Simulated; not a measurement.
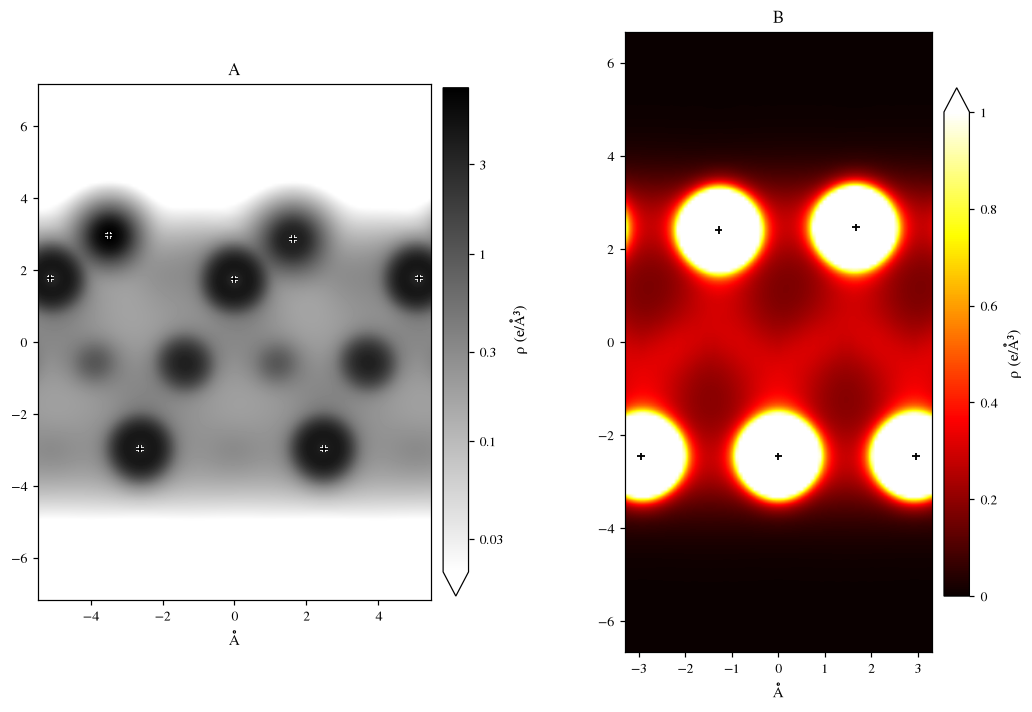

The valence charge density (pseudo) of 2 systems, each on a plane through atoms (crosses mark nuclei in the plane).

Computed with an electronic-structure code, DFT PBE+D3(BJ), scalar-relativistic, plane waves, PAW.

System 1: Ta (slab), the (11̄0) plane of the calculation cell, a cut from vacuum to vacuum. Not relaxed (largest force component 1.3 eV/Å).

System 2: Ta₁₂NO (slab), the (110) plane of the calculation cell, a cut from vacuum to vacuum. Computed without spin polarisation.

### Match each panel to its system.

Panel A is system 2, Ta₁₂NO: the plane holds Ta, N and O. Ta–N (1.98 Å): the density is about 1 e/Å³ at the midpoint. Panel B is system 1, Ta: the plane holds Ta.

Run times: of two timed runs behind this (PBE+D3(BJ) single point; inputs of 12 to 14 atoms), the shorter needed 15 s of wall time and the longer 19 s, on 4 threads of Arm Neoverse V1. The hosts were shared, and the program was a development build.
